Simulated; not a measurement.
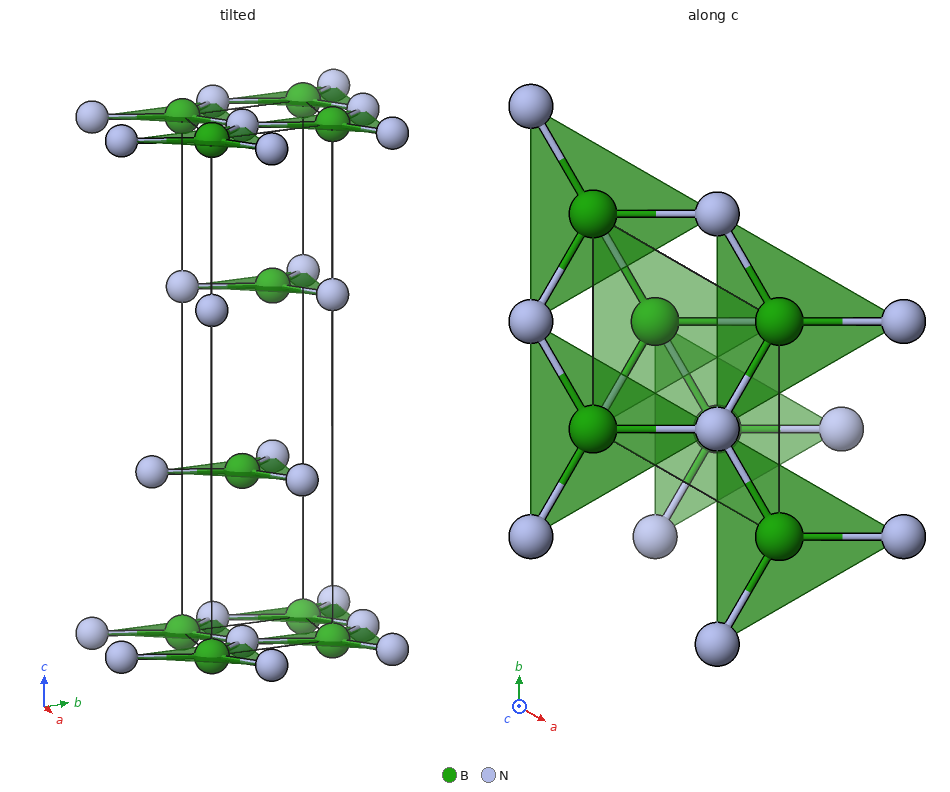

Polyhedral drawing of the structure, looking slightly off an axis and along the c axis. The edges of the conventional unit cell are marked. Some neighbours outside the box are added. Cell: a = 2.477 Å, b = 2.477 Å, c = 8.130 Å, α = 90.00°, β = 90.00°, γ = 120.00°.

Notes on the structure:

Chemical formula BN. The structure has R3m (No. 160) symmetry and a rhombohedral (trigonal R) lattice. One cell contains 3 B, 3 N, 6 atoms in all. The polyhedra are BN3 triangles; they share corners. Around each B lie three N in a trigonal planar arrangement at about 1.4 Å. The neighbours of N are three B in a trigonal planar arrangement at about 1.4 Å. The bonds build BN layers parallel to (001).

The initial geometry was a structure listed in the Materials Project. It was relaxed with the program, DFT PBEsol, scalar-relativistic, plane waves, PAW under a constraint or pressure on the cell, so some stress remains.

At this level of theory the cell isn't at rest (compressed, at 16 GPa), so its distances can differ from those at equilibrium, the more so the softer the solid.

Time and hardware: the PBEsol cell relaxation behind this (2 atoms in its input) took 59 s of wall time on one thread of Arm Neoverse V1, with a peak memory of 0.32 GiB. The host was shared with other jobs. The program was a development build.
